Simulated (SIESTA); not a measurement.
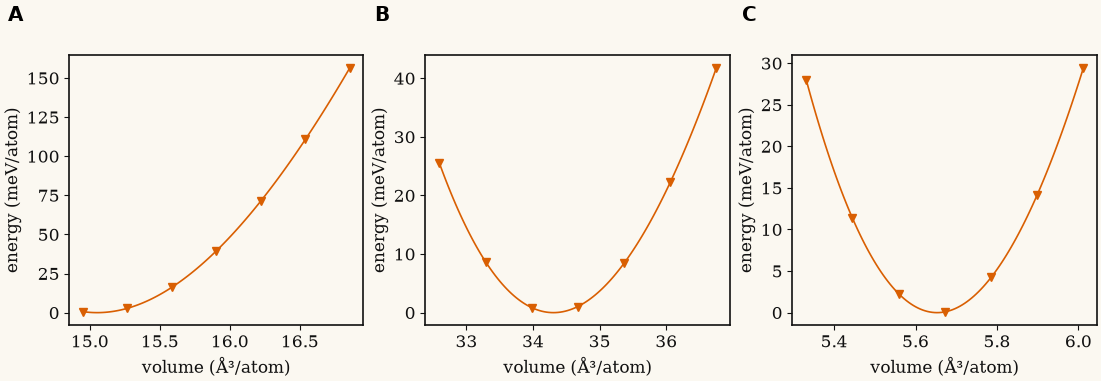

Each panel shows the energy against volume for one of these solids: C, P6_3/mmc (No. 194); Pt, Im-3m (No. 229); WSeS, P3m1 (No. 156).

Method: DFT in numerical atomic orbitals with pseudopotentials, no spin polarisation; energies at scaled volumes of the given cell, shape and fractions fixed, counted from the fit's minimum, third-order Birch-Murnaghan fit (SIESTA 5.4.2). Level: LDA.

Which panel belongs to which solid?

A is Pt (energy from 1 meV/atom to 157 meV/atom, V0 15.05 Å³/atom, B0 296 GPa); B is WSeS (energy from 0.86 meV/atom to 41.82 meV/atom, V0 34.31 Å³/atom, B0 87.1 GPa); C is C (energy from 0.10 meV/atom to 29.48 meV/atom, V0 5.653 Å³/atom, B0 452 GPa).

For C, limits of the calculation: mulliken charges of long orbitals; the atomic fractions, and in a volume scan the shape, are frozen while scaling, which makes layered, chain and framework solids too stiff.

For Pt, limits of the calculation: mulliken charges of long orbitals; short basis over semicore shells; spin-orbit coupling left out, heavy elements.

For WSeS, limits of the calculation: mulliken charges of long orbitals; short basis over semicore shells; the atomic fractions, and in a volume scan the shape, are frozen while scaling, which makes layered, chain and framework solids too stiff.

Wall times: LDA single point (6 runs, 4 atoms), 55 to 65 s each; LDA equation of state (3 runs), 2.6 to 17 min each. They ran on one thread of Arm Neoverse V2 or Intel Xeon Platinum 8259CL (Skylake/Cascade Lake). This isn't a like-for-like benchmark. The hosts were shared with other jobs, which can slow a run.
